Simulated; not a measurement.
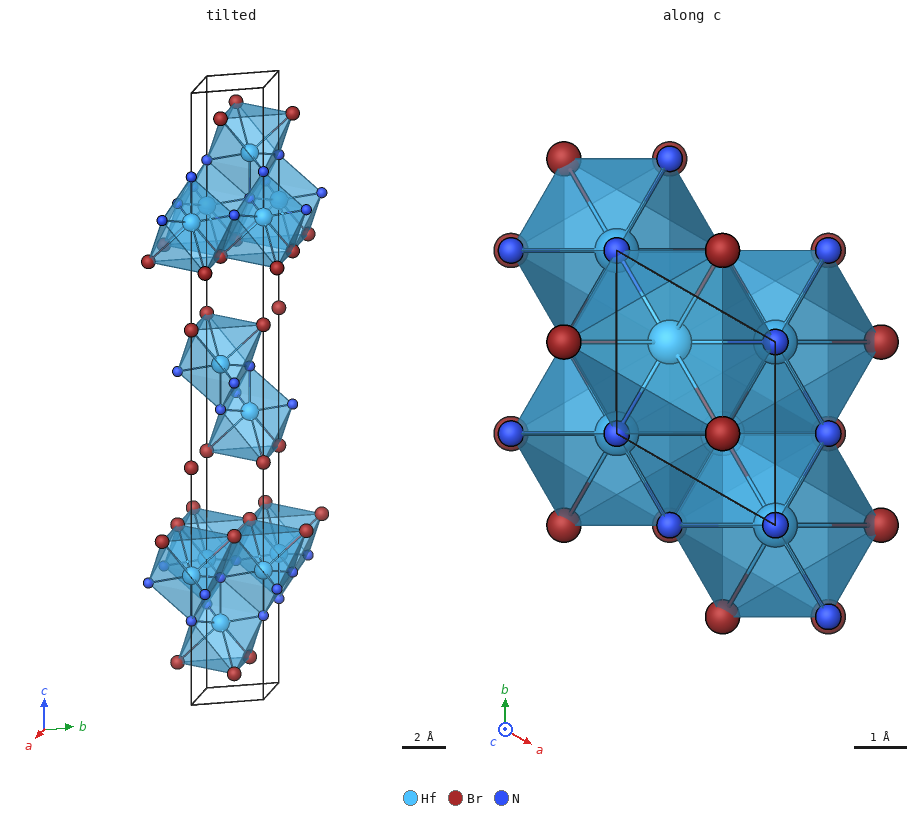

Shown here is a polyhedral view of the crystal, taken slightly off an axis and along the c axis. One conventional unit cell is framed, with atoms on its boundary repeated. Some neighbours outside the box are added.

HfBrN, space group R-3m (No. 166), a = 3.542 Å, b = 3.542 Å, c = 29.343 Å, α = 90.00°, β = 90.00°, γ = 120.00°. Starting structure: a structure listed in the Materials Project. The cell was then strained or its atoms displaced on purpose. It went into a calculation with the program.

This one geometry was computed with an electronic-structure code (DFT, plane waves, PAW) at three levels of theory: HSE06, PBE and r2SCAN.

**Which level gives the highest pressure at this volume, and what does that say about its equilibrium volume?**

Highest: PBE (6.9 GPa), which points to the largest equilibrium volume. Lowest, with the smallest volume: HSE06 (4.7 GPa) and r2SCAN (4.8 GPa). Levels within 0.5 GPa of each other can't be told apart.

**How does the band gap change with the level of theory?**

PBE: a gap of 1.84 eV, indirect; r2SCAN: a gap of 2.14 eV, indirect; HSE06: a gap of 2.79 eV, indirect.

**Collect the results in a table.**

| level | cutoff (eV) | k-mesh of the run's cell | gap (eV) | pressure (GPa) |
| --- | --- | --- | --- | --- |
| HSE06 | 420 | 6×6×6 | 2.79 | 4.7 |
| PBE | 420 | 8×8×8 | 1.84 | 6.9 |
| r2SCAN | 500 | 8×8×8 | 2.14 | 4.8 |

Gaps are taken on the k-mesh, the band path or extra points of each run.

Wall times with 6 atoms in the input: PBE single point, 5.5 s; r2SCAN single point, 11 s; HSE06 single point, 5.6 min. They ran on 4 threads of Arm Neoverse V2. Launch command: `dft run input.yaml --threads 4 --pin off --max-ram 4608MiB --backend cpu --events-out ev --progress --plain --runs-dir out`. The times give a sense of scale, and aren't a controlled comparison. The hosts were shared, so the times are rough. The program was a development build.
